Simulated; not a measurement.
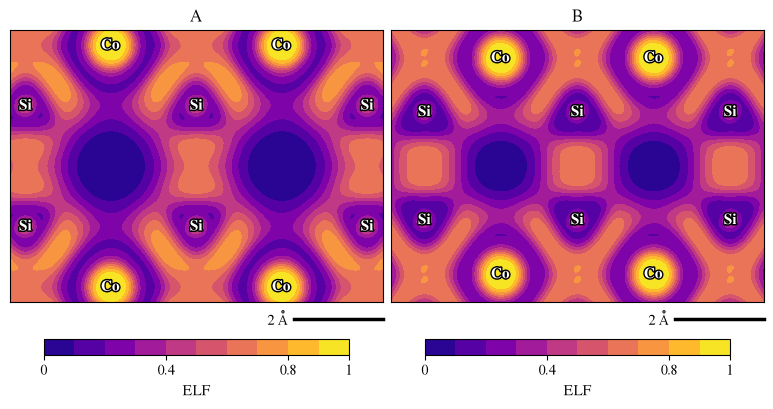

CoSi$_{2}$. The electron localisation function of two cells that differ in size, on the (101̄) plane of each (indices in the axes of the calculation cell), at one length scale and on one colour scale; one has 9.7 and the other 13.6 Å³ an atom.

Method: DFT, PBE, PAW with the program's default frozen-core files, scalar-relativistic.

Question: Which panel shows the smaller cell, and what does the compression change?

Answer: Panel B is the smaller cell, by 28 % in volume. From the larger cell to the smaller, the shortest Co–Si contact goes from 2.36 to 2.12 Å, and the density at its midpoint from 0.46 to 0.69 e/Å³, the ELF there from 0.50 to 0.45; the pressure goes from −9 to 91 GPa.

Of two timed runs behind this (inputs of 3 atoms), the shorter needed 1.3 s of wall time and the longer 1.9 s, on 2 threads of Arm Neoverse V1. The hosts were shared with other jobs. The program was a development build.
